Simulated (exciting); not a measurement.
**Zn: 7 runs along one coordinate**

System: Zn (Im-3m, 1 atom in the cell).
Method: Kohn-Sham DFT of a periodic cell, PBEsol, all-electron LAPW+lo, shipped species files, no spin polarisation (exciting sodium).

The 7 runs differ only in the geometry, by an even scaling of the cell at fixed fractional positions. The structure derives from a Materials Project entry.

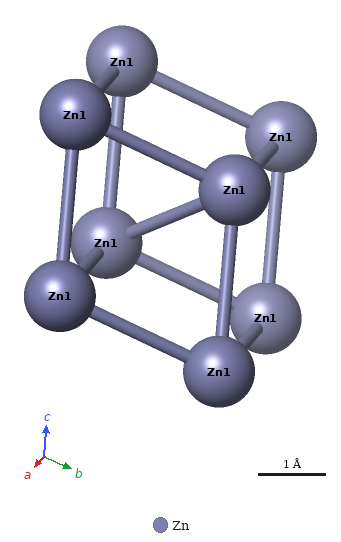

Figure 1. The structure of run 4 (ball-and-stick view of the cell of the calculation, seen slightly off an axis; atoms are numbered from 1 in the order of the input).

**Input of run 4**
```
<input>
  <title>Zn</title>
  <structure speciespath="./" tshift="false">
    <crystal scale="1">
      <basevect>-2.965050209404 2.965050209404 2.965050209404</basevect>
      <basevect>2.965050209404 -2.965050209404 2.965050209404</basevect>
      <basevect>2.965050209404 2.965050209404 -2.965050209404</basevect>
    </crystal>
    <species speciesfile="Zn.xml" rmt="2">
      <atom coord="0.000000000000 0.000000000000 0.000000000000"/>
    </species>
  </structure>
  <groundstate do="fromscratch" ngridk="12 12 12" rgkmax="9" gmaxvr="14" lmaxapw="10" lmaxmat="10" lmaxvr="8" xctype="GGA_PBE_SOL" stype="Fermi Dirac" swidth="0.00183747" nempty="8" ValenceRelativity="iora*" epsengy="1e-05" epspot="1e-05" maxscl="60" tforce="true" outputlevel="normal"/>
</input>
```

Command:
```bash
OMP_NUM_THREADS=1 exciting_smp
```

Run 3 has the same physical settings and fractional positions; its lattice vectors (Å) are:
```
  -1.558506    1.558506    1.558506
   1.558506   -1.558506    1.558506
   1.558506    1.558506   -1.558506
```

**Results, with one run withheld**

| run | volume per atom (Å³) | free energy per atom, from the lowest run given (meV) |
| --- | --- | --- |
| 1 | 14.524 | 0.00 |
| 2 | 14.833 | 4.01 |
| 3 | 15.142 | ? |
| 4 | 15.451 | 20.09 |
| 5 | 15.760 | 30.56 |
| 6 | 16.069 | 43.33 |
| 7 | 16.378 | 57.35 |

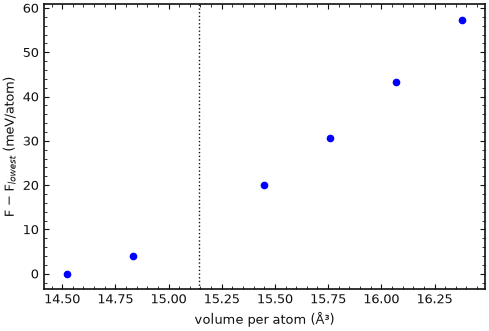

Figure 2. Free energy per atom of the runs given; the dotted line marks run 3.

Estimate the energy of run 3 from the others.

A cubic polynomial in V^(−2/3) (the Birch–Murnaghan form), fitted to the 6 runs given, misses them by at most 0.24 meV per atom. With x = V^(−2/3) − 0.16100 Å⁻², it reads F = 20.788 − 4741.6 x + 2.4368e+05 x² + 1.1615e+06 x³ (meV per atom). At run 3 it gives 10.88 meV per atom, and the run itself gives 10.87. The fit has no minimum inside this range.

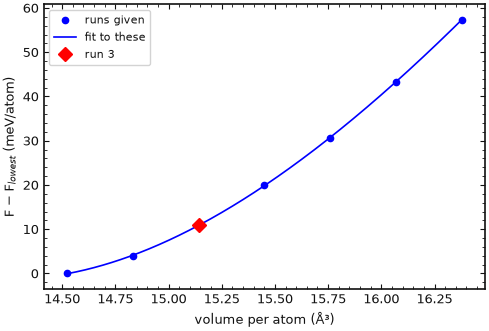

Figure 3. The fit and the withheld run.

**Some lines of the output (run 3)**
```
[...]
 DOS at Fermi energy (states/Ha/cell)       :        14.01555882
 Absolute change in total energy   (target) :  0.799534E-04  ( 0.100000E-04)
 Total energy                               :     -1794.71061342
 DOS at Fermi energy (states/Ha/cell)       :        14.01556833
 Absolute change in total energy   (target) :  0.217408E-04  ( 0.100000E-04)
 Total energy                               :     -1794.71061248
 Fermi energy                               :         0.26591585
 DOS at Fermi energy (states/Ha/cell)       :        14.01556667
 Absolute change in total energy   (target) :  0.945544E-06  ( 0.100000E-04)
 Total energy                               :     -1794.71061252
 DOS at Fermi energy (states/Ha/cell)       :        14.01556678
 Absolute change in total energy   (target) :  0.449559E-07  ( 0.100000E-04)
 Total energy                               :     -1794.71061253
 DOS at Fermi energy (states/Ha/cell)       :        14.01556679
```

Wall-clock times: PBEsol equation of state (6 runs), 55 to 62 s each; PBEsol single point, 61 s. They ran on one thread of Intel Xeon at 2.5 GHz (Skylake/Cascade Lake). Each time covers all that its run computed. The hosts were shared with other jobs, which can slow a run.
